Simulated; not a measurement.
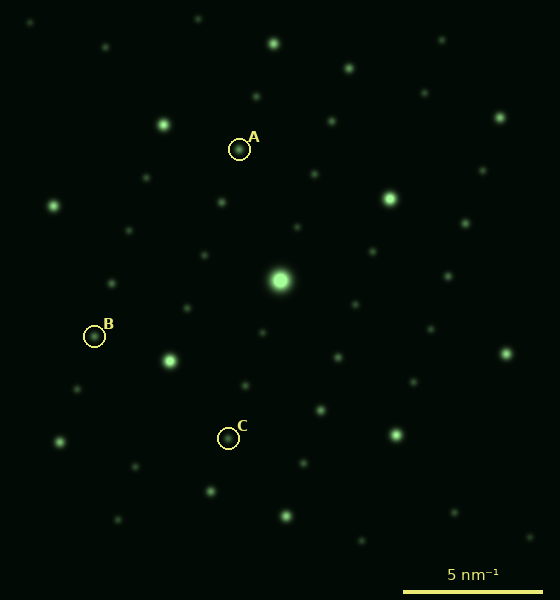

Computed electron diffraction pattern, 300 kV, single scattering only, B = 0.3 Å². The zone axis points towards the electron source and the pattern is seen from the source side.

Crystal: AlNi2, space group P-3m1 (No. 164), a = 4.024 Å, c = 4.971 Å (hexagonal axes). Structure: the geometry relaxed with DFT PBE, scalar-relativistic, plane waves, PAW.

Spot A is indexed 0 -1 2 and spot B 0 -2 -2.

**Index the other marked spot.**

C = −A + (1/2)B = 0 0 -3 (d = 1.657 Å).

**Give [uvw].**

The cross product of A and B is parallel to [100]; every spot obeys hu + kv + lw = 0.

The PBE cell relaxation behind this (6 atoms in its input) took 4 min (wall time) on one thread (processor not recorded). The program was a development build.
